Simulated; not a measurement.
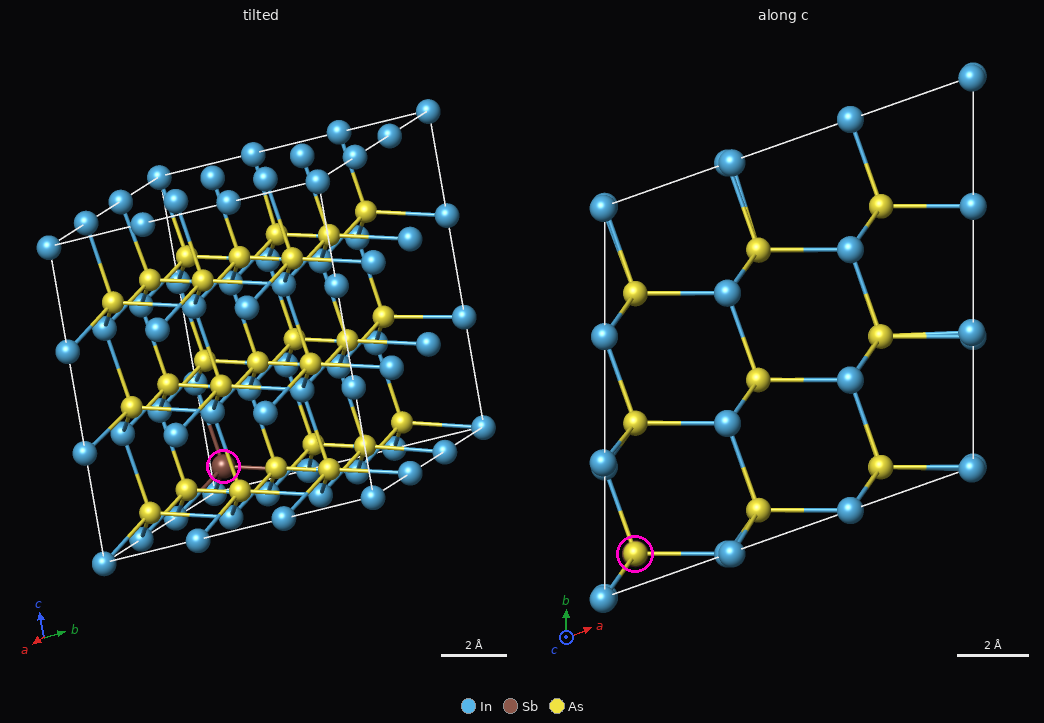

Drawn in the ball-and-stick manner and seen slightly off an axis and along the c axis. The frame is the simulation cell; atoms at its boundary are shown with their periodic copies.

The composition is In27SbAs26.

Describe the environment of the As atoms.

Four In in a tetrahedral arrangement at about 2.6 Å.

One atom is circled. What is it, and what surrounds it?

It is the only antimony atom in the cell, bonded to four In in a tetrahedral arrangement at about 2.7 Å.

How far does the bonding extend?

The bonds build a three-dimensional framework.

The cell started as a structure as deposited in the Crystallography Open Database, repeated into a supercell with a point defect put in. The atoms were relaxed in a fixed cell with DFT, PBE, plane-wave PAW, scalar-relativistic, frozen cores.

At this level of theory the cell isn't at rest (compressed, at 4 GPa), so its distances can differ from those at equilibrium, the more so the softer the solid.

The run behind this (54 atoms in its input) took 2.6 min on 4 threads of Intel Xeon 6975P-C (Granite Rapids), with a peak memory of 4.7 GiB. The host was shared with other jobs. The program was a development build.
